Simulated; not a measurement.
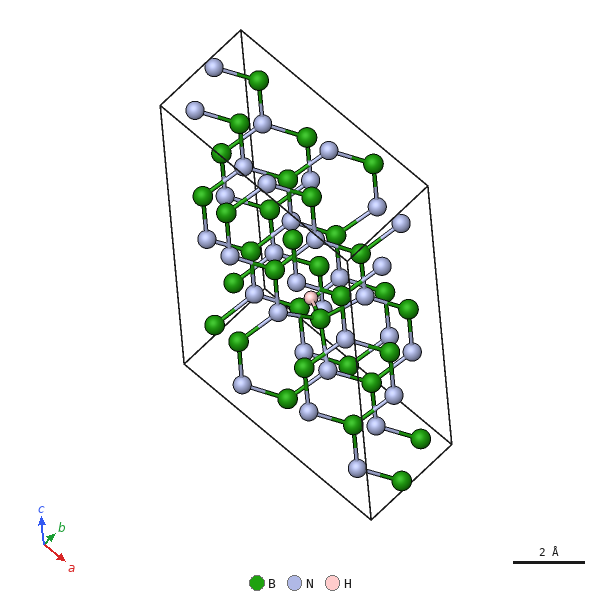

The image is a ball-and-stick drawing of a crystal, viewed slightly off an axis. Thin lines show the supercell, with boundary atoms drawn in all their periodic places. The host is BN, in a cell of 48 sites, and the cell carries a charge of -1.

Question: How does this supercell depart from the perfect host?

Answer: An interstitial hydrogen atom. It is bonded to one B at about 1.2 Å.

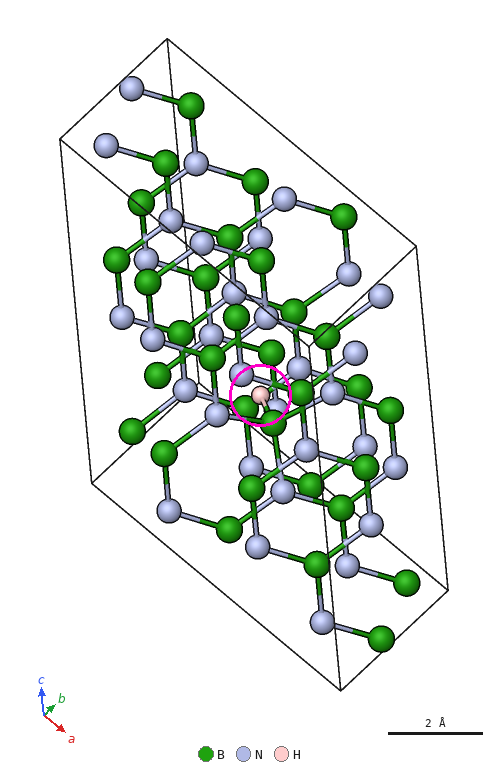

The same cell with a ring at the defect's site.

The atoms were relaxed in the host's cell with DFT PBE+D3(BJ), scalar-relativistic, plane waves, PAW.

Timing: the PBE+D3(BJ) relaxation behind this (49 atoms in its input) took 2.1 min of wall time on 4 threads of Arm Neoverse V1, with a peak memory of 1.5 GiB. The machine was shared with other jobs. The program was a development build.
